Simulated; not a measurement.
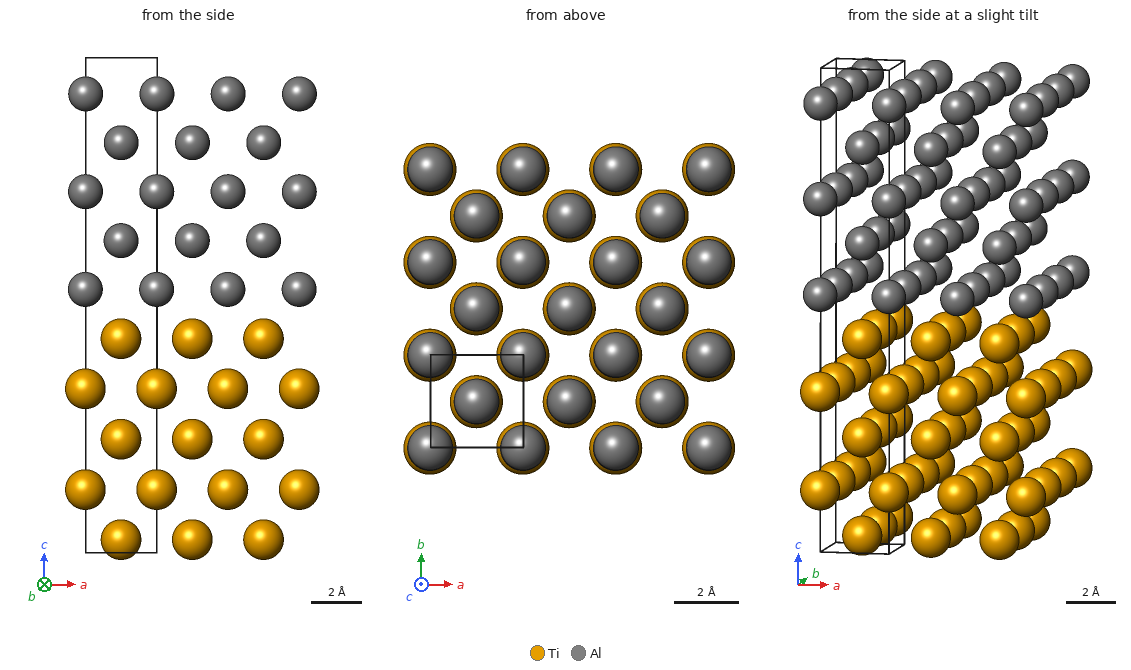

A spheres-only picture of a periodic stack of two materials, seen from the side, from above and from the side at a slight tilt; the box is the simulation cell in a reduced setting, and 3×3 cells are drawn in the plane (a layer on the cell's face shows at both ends).

Q: What does the stack consist of?

A: Ti (1 0 0) (Fm-3m, 5 atoms) and Al (1 0 0) (Fm-3m, 5 atoms).

Q: Give the in-plane cell and the period of the stack.

A: The in-plane vectors are 2.91 and 2.91 Å long, those of Ti, to which Al is strained; the stack repeats after 20.2 Å.

The atoms and the stacking vector were relaxed with DFT PBE, scalar-relativistic, plane waves, PAW, the in-plane cell held. The two parents, named as they started, are listed structures, not always the stable forms, and thin layers can change their stacking on relaxation.

Timing: the PBE cell relaxation behind this (10 atoms in its input) took 7.5 min of wall time on one thread of Intel Xeon at 2.5 GHz (Skylake/Cascade Lake), with a peak memory of 0.8 GiB. The host was shared, and the program was a development build.
